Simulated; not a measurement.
**Al2Cu: band-structure calculation**

Al2Cu (P4/mmm, 3 atoms in the cell), computed with DFT, r2SCAN, PAW with the program's default frozen-core files, scalar-relativistic, no spin polarisation.

The structure derives from a Materials Project entry. It belongs to a series of runs on one base structure; here: PAW files in place of LAPW. Figures and captions count atoms from 1; the log counts them from 0 in places.

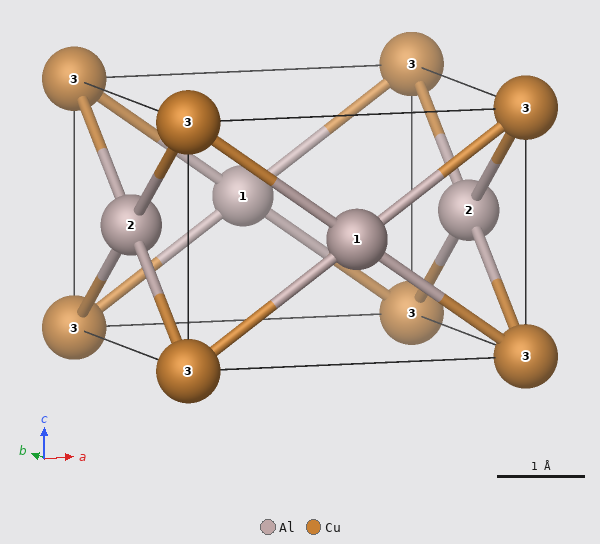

*The structure as given in the input (ball-and-stick view of the cell of the calculation, seen slightly off an axis; atoms are numbered from 1 in the order of the input).*

Near neighbours in the crystal (not all of them lie inside the picture): Al has 4 Cu at 2.51 Å; Cu has 8 Al at 2.51 Å.

**Summary**

- outcome: converged
- space group (tolerance 0.01 Å): P4/mmm (123)
- electrons treated: 25
- free energy: −7712.1781 eV
- Fermi energy: 9.246 eV
- pressure: −2.19 GPa
- field gradient V_zz (10²¹ V/m²): Al 2.35, Al 2.35, Cu 2.22
- electronic character: metal
- largest force (length of the vector): under 0.001 eV/Å
- hardware: 1 thread of AMD EPYC (Zen 3), 192 GiB of memory available, shared host
- wall time: 81 s
- peak memory: 0.56 GiB

**Input file**
```yaml
crystal:
  lattice:
    - [4.105182, 0.0, 0.0]
    - [0.0, 4.105182, 0.0]
    - [0.0, 0.0, 2.891313]
  atoms:
    - { symbol: Al, position: [0.5, 0.0, 0.5] }
    - { symbol: Al, position: [0.0, 0.5, 0.5] }
    - { symbol: Cu, position: [0.0, 0.0, 0.0] }
kpoints:
  mp_grid: { grid: [9, 9, 13] }
  band_path:
    path:
      - [0.0, 0.0, 0.0]
      - [0.0, 0.5, 0.0]
      - [0.5, 0.5, 0.0]
      - [0.0, 0.0, 0.0]
      - [0.0, 0.0, 0.5]
      - [0.0, 0.5, 0.5]
      - [0.5, 0.5, 0.5]
      - [0.0, 0.0, 0.5]
      - [0.0, 0.5, 0.0]
    npoints: 14
scf:
  occupations: { method: fermi_dirac, width: 0.03 }
hamiltonian:
  xc: r2scan
  pseudopotentials: { kind: paw }
output:
  forces: true
  stress: true
  eigenvalues: true
  efg: { contact_densities: true }
  populations: true
  bader: true
  dos: { projected: true, de: 0.2, e_range: [-14, 8] }
  write_density: true
  write_potential: true
  elf: true
  volumetric_format: npy
```

Run as:
```bash
dft run input.yaml --threads 1 --pin off --max-ram 4096MiB --backend cpu --events-out ev --progress --plain --runs-dir out
```

**Output**
```
Engine: dft, x86_64-unknown-linux-gnu
Pseudopotentials: kind: paw
Pseudopotential: Al, paw, valence charge 3, recommended cutoff 500 eV (meta_gga), Al.paw
Pseudopotential: Cu, paw, valence charge 19, recommended cutoff 500 eV (meta_gga), Cu.paw
Functional definition: r2SCAN
  parameter k0 = 0.174
  parameter k1 = 0.065
  parameter a1 = 4.9479
  exchange = r2scan_x(k0 = k0, k1 = k1, a1 = a1)
  correlation = r2scan_c
Crystal: 3 atoms, lattice volume = 48.726 Å³
Basis set: ecut = 500 eV, 1243 PW (Γ), exchange–correlation on 120×120×96 points (64 copies of the dense FFT grid, shifted against one another)
Bands: 17, of which v1, the nominal top of the filled ones, is band 13 counted from 1 (12 counted from 0)
Symmetry: 16 space group operations
Space group: P4/mmm (ITA 123), of the structure as read, at distance tolerance 3.7e-5 Å
k-points: 105 of 1053
Non-local potential: Al, projectors of the file, l = 0: 2, l = 1: 2, l = 2: 1
Non-local potential: Cu, projectors of the file, l = 0: 3, l = 1: 2, l = 2: 3, l = 3: 1
PAW form: soft (Blöchl's): semilocal exchange-correlation on the pseudo side does not see the compensation charge
PAW frozen core: Al, regenerated for the run's functional (the file was generated under x = pbe(κ = 0.804, μ = 0.2195149727645171), c = pbe(β = 0.06672455060314922))
PAW frozen core: Cu, regenerated for the run's functional (the file was generated under x = pbe(κ = 0.804, μ = 0.2195149727645171), c = pbe(β = 0.06672455060314922))
PAW one-centre angular grid: Al, 302 points (default); XC on 160 Gauss nodes
PAW one-centre angular grid: Cu, 590 points (default); XC on 160 Gauss nodes
Initial density: superposition of atomic densities (neutral atoms: chi_scale 0, normalization atom), corrected by the library's trained network
Initial wavefunctions: pseudopotential atomic-orbital guess
Functional: x = r2scan, c = r2scan; τ floored in thin density (d = 2e-4 eV/Å³)
SCF iter   1: F=—  HF=-7712.173210 eV  |F-HF|=—  |Δ(HF+E_count)|=         —  Δρ=1.86e-2  dr2=1.16e-1  dr2_τ=9.43e-3  ethr=1.77e-3  ⟨swp⟩=6.0  Hψ=9680  notcnv=0
preconditioner: auto → Kerker (q_TF=auto, 2.441 Å⁻¹)  [metal: Δε(μ)=0.044 eV  Ē_g=8.736 eV  σ=0.030 eV  W_gap=0.35  n_scr=10 (ndim 8)  ℏωp=21.9 eV  f_vac=0.000  D(μ)=0.73/eV (n_scr^D=4)]
SCF iter   2: F=—  HF=-7712.195604 eV  |F-HF|=—  |Δ(HF+E_count)|=   2.24e-2  Δρ=1.38e-2  dr2=4.95e-2  dr2_τ=6.13e-4  ethr=4.66e-4  ⟨swp⟩=2.2  Hψ=3876  notcnv=0  defer=34
SCF iter   3: F=—  HF=-7712.179794 eV  |F-HF|=—  |Δ(HF+E_count)|=   1.58e-2  Δρ=3.86e-3  dr2=7.95e-3  dr2_τ=2.74e-5  ethr=1.98e-4  ⟨swp⟩=2.1  Hψ=2996  notcnv=0  defer=34
SCF iter   4: F=—  HF=-7712.178063 eV  |F-HF|=—  |Δ(HF+E_count)|=   1.73e-3  Δρ=1.00e-3  dr2=4.11e-4  dr2_τ=4.94e-6  ethr=3.18e-5  ⟨swp⟩=2.1  Hψ=3045  notcnv=0  defer=35
SCF iter   5: F=—  HF=-7712.178091 eV  |F-HF|=—  |Δ(HF+E_count)|=   2.82e-5  Δρ=4.76e-4  dr2=1.13e-4  dr2_τ=6.39e-7  ethr=1.65e-6  ⟨swp⟩=2.1  Hψ=2507  notcnv=0  defer=35
SCF iter   6: F=—  HF=-7712.178065 eV  |F-HF|=—  |Δ(HF+E_count)|=   2.62e-5  Δρ=1.73e-4  dr2=1.33e-5  dr2_τ=4.65e-8  ethr=4.52e-7  ⟨swp⟩=2.1  Hψ=2639  notcnv=0  defer=35
SCF iter   7: F=—  HF=-7712.178062 eV  |F-HF|=—  |Δ(HF+E_count)|=   3.05e-6  Δρ=5.87e-5  dr2=1.32e-6  dr2_τ=2.90e-9  ethr=5.31e-8  ⟨swp⟩=1.5  Hψ=2122  notcnv=0  defer=35
SCF iter   8: F=-7712.178062 eV  HF=-7712.178062 eV  |F-HF|=1.27e-8  |Δ(HF+E_count)|=   1.60e-8  Δρ=8.75e-6  dr2=5.11e-8  dr2_τ=1.09e-10  ethr=4.00e-10  ⟨swp⟩=7.8  Hψ=11490  notcnv=0
SCF 1 converged in 8 iterations: F = -7712.178062 eV  dr2 = 5.11e-8
  greatest PAW one-centre occupation: 1.000 electrons in one spin orbital (limit 2), on the Cu atom at site 2 (counted from 0), in its partial waves of l = 0
```

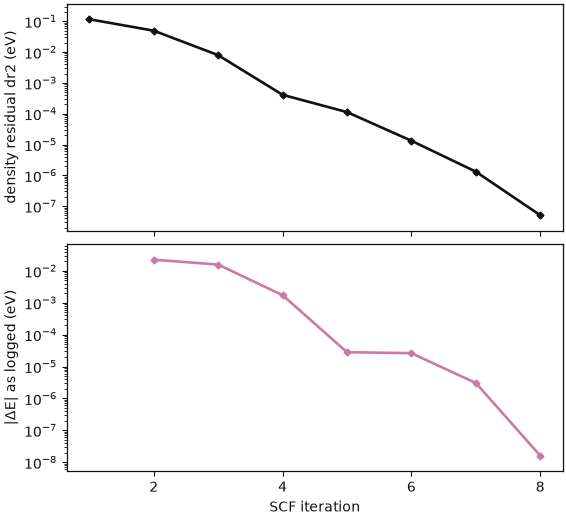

*Convergence of the self-consistent field: density residual dr2 and size of the energy change against the SCF iteration.*

The residual falls at every step.

```
NSCF: frozen V_eff on 113 k-points
SCF converged after 8 iterations
Free energy (F): -7712.178062 eV
Harris-Foulkes:  -7712.178062 eV  (|F-HF|=1.27e-8)
Internal energy: -7712.175876 eV  (E = F + TS)
E sigma→0 (E₀):  -7712.176969 eV
Entropy (-TS):   -0.002185 eV (-0.728 meV/atom)
Fermi energy:    9.245614 eV
--- Per-component energies (eV) ---
  E_band       = -524.451151
  E_kinetic    = 345.004300
  E_local      = -6188.820066  (includes V_loc(G=0)·N_el)
  E_nonlocal   = 408.557463
  E_hartree    = 2787.888147
  E_xc         = -157.514726
  E_vxc        = -188.088638  (∫ρ·V_xc dr)
  E_paw        = -2619.389600  (= ΣΔE_a)
  E_vpaw       = -488.856031  (= ΣTr[D̂ρ^β])
  E_aug_tail   = 0.000144  (compensation charges beyond the density's cutoff)
  E_vtau       = 11.957764  (kinetic-family band-sum trace: ∫τ·v_τ [+ j·A + Jᵃ·Aᵃ] dr)
  E_ewald      = -2287.480215
  E_core_change = -0.421324  (= ΣΔE_core)
  E_smearing   = -0.002185  (= −TS)
  E_closure    = 0.000000  (closes the sum)
  Σ components = -7712.178062   (vs F -7712.178062, Δ=0.00e0)
--- Forces (eV/Å), atoms counted from 1 ---
  atom   1  Al    -0.00000000    -0.00000000     0.00000000
  atom   2  Al     0.00000000     0.00000000     0.00000000
  atom   3  Cu     0.00000000     0.00000000     0.00000000
  max |Σ_I F_I| component: 3.41e-30 eV/Å
--- Stress (GPa, compression-positive) ---
       -1.721354       0.000000       0.000000
        0.000000      -1.721354       0.000000
        0.000000       0.000000      -3.130974
  P = ⅓ Tr σ = -2.1912 GPa (-21.912 kbar)
--- PAW observables at the nuclei: V_zz in 10²¹ V/m², potentials from the cell's mean, atoms counted from 1 ---
  atom   1  Al V_zz =    +2.345187   η = 0.8212   by run symmetry: allowed
            electrostatic potential = -1229.516848 V   contact ρ = 10066.763838 e/Å³
  atom   2  Al V_zz =    +2.345187   η = 0.8212   by run symmetry: allowed
            electrostatic potential = -1229.516848 V   contact ρ = 10066.763838 e/Å³
  atom   3  Cu V_zz =    +2.219833   η = 0.0000   by run symmetry: allowed
            electrostatic potential = -3755.042879 V   contact ρ = 147432.477827 e/Å³
--- Band table (eV; the first three rows and the last of 105) ---
  k-point 0: bands = ["-108.6592", "-64.4657", "-64.4657", "-64.4475", "-1.8289", "3.7240", "4.2383", "4.9046", "5.1486", "5.1486", "6.7072", "6.7072", "9.3777", "10.3247", "15.6523", "15.9259", "15.9259"]
  k-point 1: bands = ["-108.6592", "-64.4657", "-64.4657", "-64.4483", "-1.7155", "3.7612", "4.2788", "4.9155", "5.0286", "5.0286", "6.9204", "6.9204", "9.4405", "10.3912", "13.9076", "16.0269", "16.0269"]
  k-point 2: bands = ["-108.6591", "-64.4655", "-64.4655", "-64.4504", "-1.3767", "3.8645", "4.3855", "4.7821", "4.7821", "4.9459", "7.4496", "7.4496", "9.6336", "10.5712", "11.7920", "16.3148", "16.3148"]
  k-point 104: bands = ["-108.6585", "-64.4647", "-64.4647", "-64.4605", "3.5204", "3.5735", "4.8326", "4.9123", "5.1247", "5.3049", "6.6837", "6.8150", "8.1411", "8.7455", "9.5791", "9.8751", "12.3014"]
--- Löwdin populations: 3 sites ---
  site symbol       q [e]
     0     Al      3.2592
     1     Al      3.2592
     2     Cu     18.3149
  spilling = 0.006669 (of n_electrons = 25.000000)
--- Bader charges: 3 sites ---
  site symbol  charge [e]  shift [e]
     0     Al      1.1075     0.0031
     1     Al      1.1076     0.0031
     2     Cu     -2.2151     0.0061
  estimated error of the sums over rays = 2.4e-4 e
```

**File populations.tsv**
```
# site	symbol	l	j	q
# orbitals = lowdin
# n_electrons = 25.000000
# spilling = 0.006669
0	Al	0_3S	-	0.933476
0	Al	1_3P	-	2.325709
1	Al	0_3S	-	0.933476
1	Al	1_3P	-	2.325709
2	Cu	0_3S	-	1.983068
2	Cu	0_4S	-	0.636021
2	Cu	1_3P	-	5.996284
2	Cu	2_3D	-	9.699525
```

**File v_z.tsv**
```
# z_ang	v_es[eV]	v_tot[eV]
# format = dft-planar-average/11
# xc	r2scan
# density_cutoff_ev	2000
# datasets	Al=:simpson_from_first_knot:soft:shift=0	Cu=:simpson_from_first_knot:soft:shift=0
# lattice	4.105182000	0.000000000	0.000000000
# lattice	0.000000000	4.105182000	0.000000000
# lattice	0.000000000	0.000000000	2.891313000
# sites	3
# site	13	2.052591000	0.000000000	1.445656500
# site	13	0.000000000	2.052591000	1.445656500
# site	29	0.000000000	0.000000000	0.000000000
0.000000	4.476655e0	-6.457330e0
0.120471	4.520864e0	-6.399865e0
0.240943	4.651153e0	-6.175084e0
0.361414	4.846345e0	-5.877533e0
0.481885	4.996630e0	-5.607501e0
0.602357	4.936334e0	-5.494722e0
0.722828	4.608347e0	-5.734828e0
0.843300	4.129147e0	-6.218029e0
0.963771	3.677483e0	-6.802022e0
1.084242	3.386518e0	-7.305393e0
1.204714	3.265915e0	-7.620445e0
1.325185	3.226321e0	-7.807300e0
1.445656	3.216893e0	-7.867047e0
1.566128	3.226321e0	-7.807300e0
1.686599	3.265915e0	-7.620445e0
1.807071	3.386518e0	-7.305393e0
1.927542	3.677483e0	-6.802022e0
2.048013	4.129147e0	-6.218029e0
2.168485	4.608347e0	-5.734828e0
2.288956	4.936334e0	-5.494722e0
2.409428	4.996630e0	-5.607501e0
2.529899	4.846345e0	-5.877533e0
2.650370	4.651153e0	-6.175084e0
2.770842	4.520864e0	-6.399865e0
```

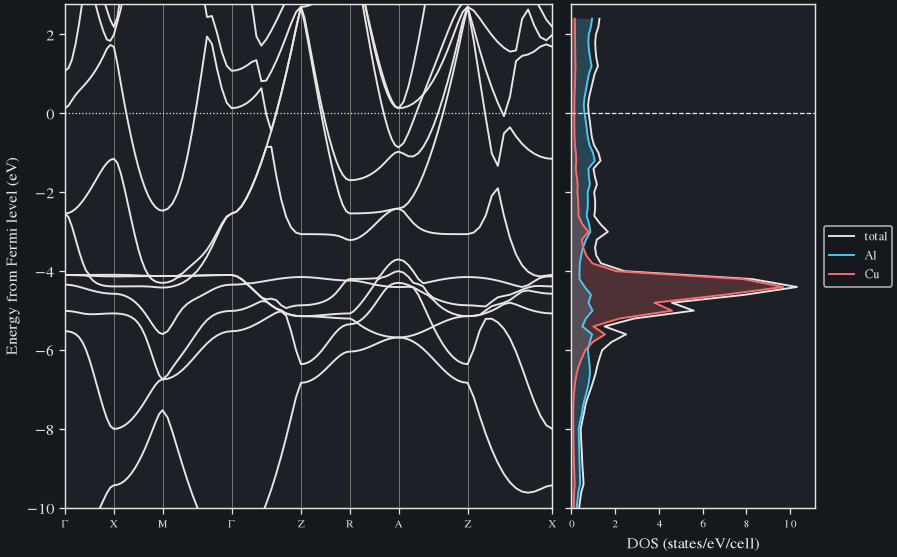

*Band structure along Γ–X–M–Γ–Z–R–A–Z–X and density of states (projected on Löwdin-orthogonalised atomic shells), with energies from the Fermi level.*

Bands cross the Fermi level: a metal at this level of theory.

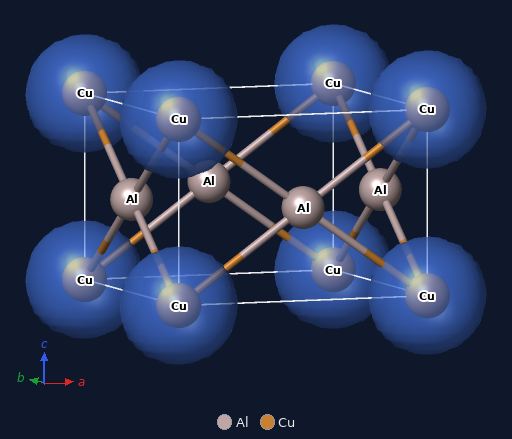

*Isosurface of the valence charge density (pseudo) at 0.6 e/Å³ (blue), seen slightly off an axis. Sticks mark near contacts. The outline is the cell set on symmetry axes.*

At this value the density breaks into separate islands; it holds about 65 % of the electrons treated as valence (semicore included). It is pinched off along the Al–Cu (2.51 Å) contacts. On the grid the lowest density along these lines, outside the cores, is 0.25 e/Å³ (Al–Cu, 2.51 Å). The plotted fields are those of the smooth pseudo-waves, so they aren't physical inside the PAW spheres.

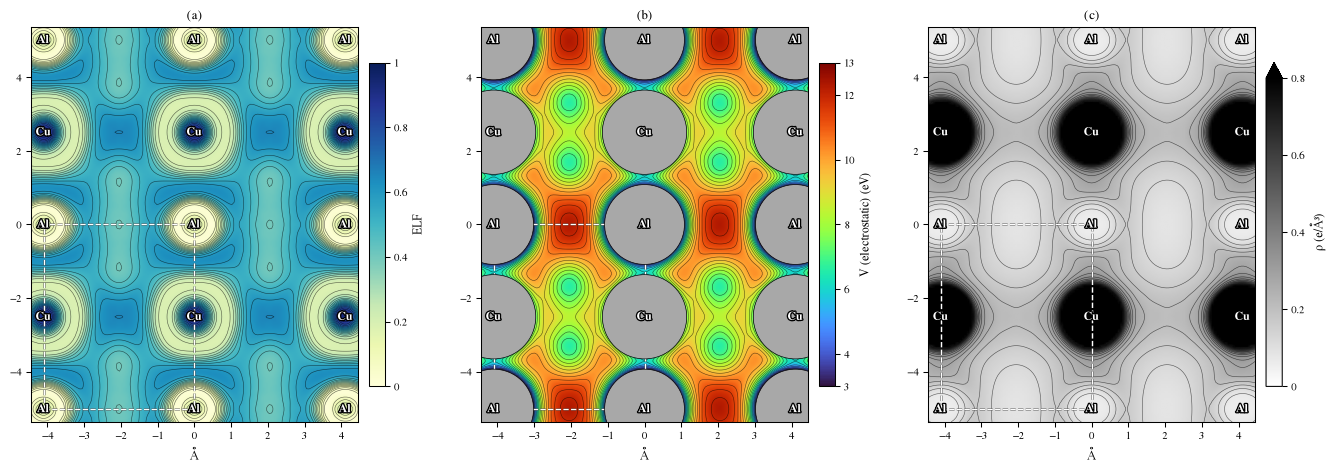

*(a) ELF; (b) electrostatic potential (local pseudopotential plus Hartree) felt by an electron; (c) valence electron density on the (101̄) plane of the conventional cell. Grey discs, where drawn, cover atomic cores.*

Atoms in the plane: Al and Cu. Al–Cu (2.51 Å): the density is about 0.3 e/Å³ at the midpoint; the ELF peaks at about 0.65 between the atoms. Away from the nuclei the density in this plane falls to 0.08 e/Å³ at its lowest. The strong features right at Cu lie inside the PAW spheres (semicore, d or f shells) and say nothing about bonding. Outside the cores the potential energy rises away from the atoms and is highest about 2.0 Å from the nearest atoms; outside the discs it spans about 8 eV, and its zero is arbitrary.
